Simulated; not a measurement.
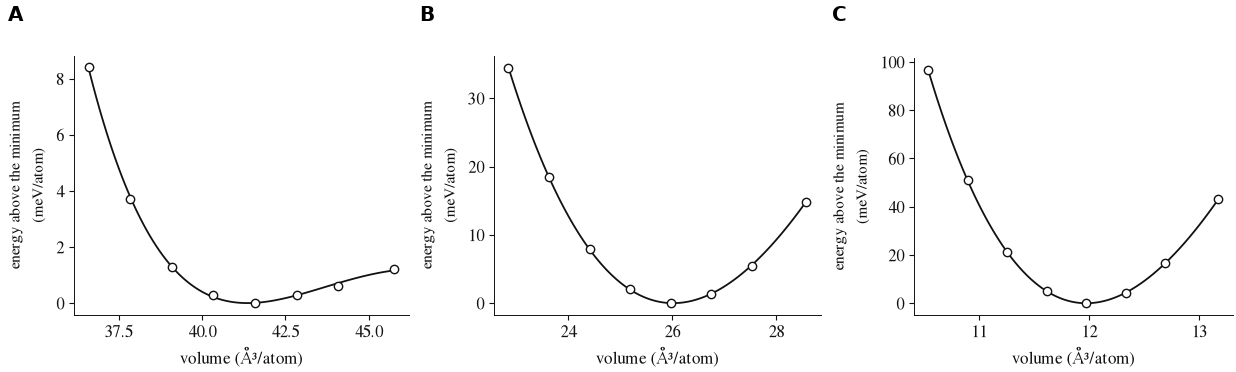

Each panel shows the energy above the minimum against volume for one of these solids: Cu, P6_3/mmc (No. 194); GeI₂, P-3m1 (No. 164); NaIn, Fd-3m (No. 227).

Method: third-order Birch-Murnaghan fit to density functional energies at scaled volumes of the given relaxed cell, shape and atoms relaxed at each volume (as far as symmetry leaves them free); energies count from the fitted minimum; plane waves with PAW datasets, Γ-centred k mesh. Level: PBE, no spin polarisation.

Q: Match the panels to the solids.

A: A is GeI₂ (energy above the minimum from 0.0 meV/atom to 8.4 meV/atom, V0 41.36 Å³/atom, B0 2.26 GPa); B is NaIn (energy above the minimum from 0.0 meV/atom to 34.5 meV/atom, V0 26.02 Å³/atom, B0 22.6 GPa); C is Cu (energy above the minimum from 0.0 meV/atom to 96.7 meV/atom, V0 11.97 Å³/atom, B0 139 GPa).

For GeI₂, limits of the calculation: odd k mesh can miss points on the zone edge; pressure derivative unusual; weakly bound, no dispersion correction.

Run times: 24 of the runs behind this (inputs of 2 to 4 atoms) took 6.6 to 63 s of wall time each (median 13 s), on one thread of Arm Neoverse V1 or Arm Neoverse V2. The hosts were shared with other jobs. The program was a development build.
